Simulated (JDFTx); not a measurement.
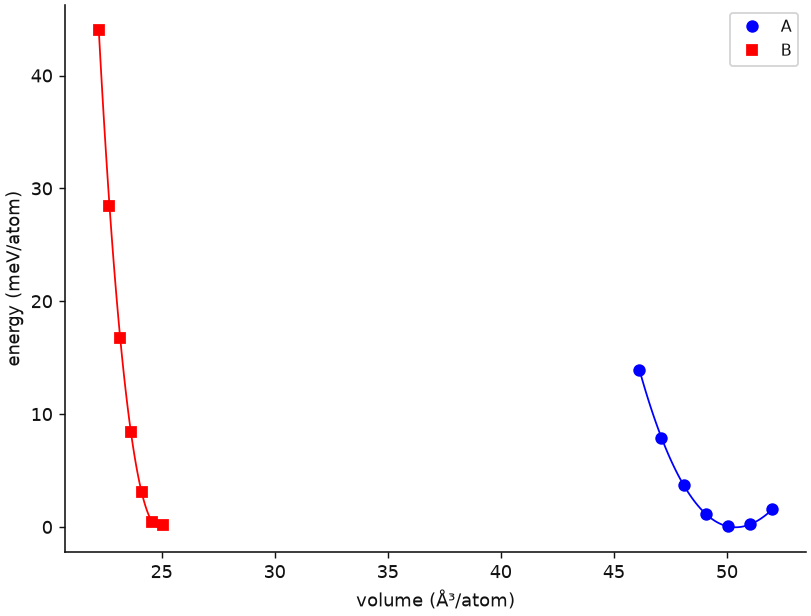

The figure compares two calculations of the energy against volume, each curve from its own zero. The first is for AgBr, space group Fm-3m (No. 225).

The cell holds 2 atoms.

Method: plane-wave DFT, no spin polarisation; energies at scaled volumes of the given cell, shape and fractions fixed, counted from the fit's minimum, third-order Birch-Murnaghan fit (JDFTx 1.7.0 (patched build)). Level: PBE.

- k mesh: 8×8×8
- occupations: Fermi–Dirac
- smearing width: 0.05 eV
- potentials: PseudoDojo SR PBE 0.5 standard
- wave cutoff: 1116 eV
- density cutoff: 4463 eV

In the second, Ag is replaced by Cs on all its sites, which gives CsBr in the same structure. The second calculation uses wave cutoff 680.285 eV and k mesh 6×6×6.

**Which of A and B is the second calculation, and what did the change do?**

A. The equilibrium volume rises from 24.89 to 50.39 Å³/atom (+102 %) and the bulk modulus falls from 38.8 to 10.4 GPa (−73 %).

For both, limits of the calculation: empty levels loose; forces may be off by hundredths of eV/Å.

V0 and the bulk modulus come from third-order Birch–Murnaghan fits.
